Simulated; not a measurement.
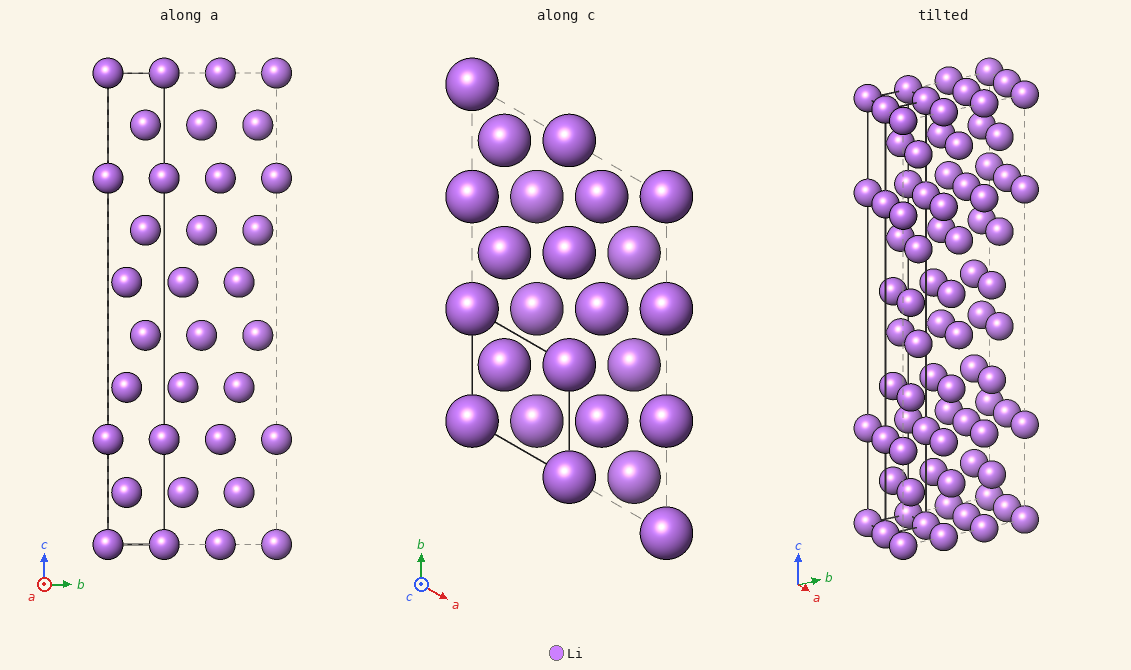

This spheres-only model is shown along the a axis, along the c axis and slightly off an axis. A 2×3×1 array of cells is drawn; the conventional unit cell has the solid edges.

Notes on the structure:

The element is lithium. The atoms follow space group R-3m (No. 166); the Bravais lattice is rhombohedral (trigonal R). In terms of structure types, this is α-samarium (9R) type. The cell holds nine atoms.

The starting point was a structure listed in the Materials Project. Earlier steps of the study may have refined or changed the cell and positions. It went into a calculation with the program.

The PBE+D3(BJ) single point behind this (3 atoms in its input) took 1.1 s on 2 threads (processor not recorded). The program was a development build.
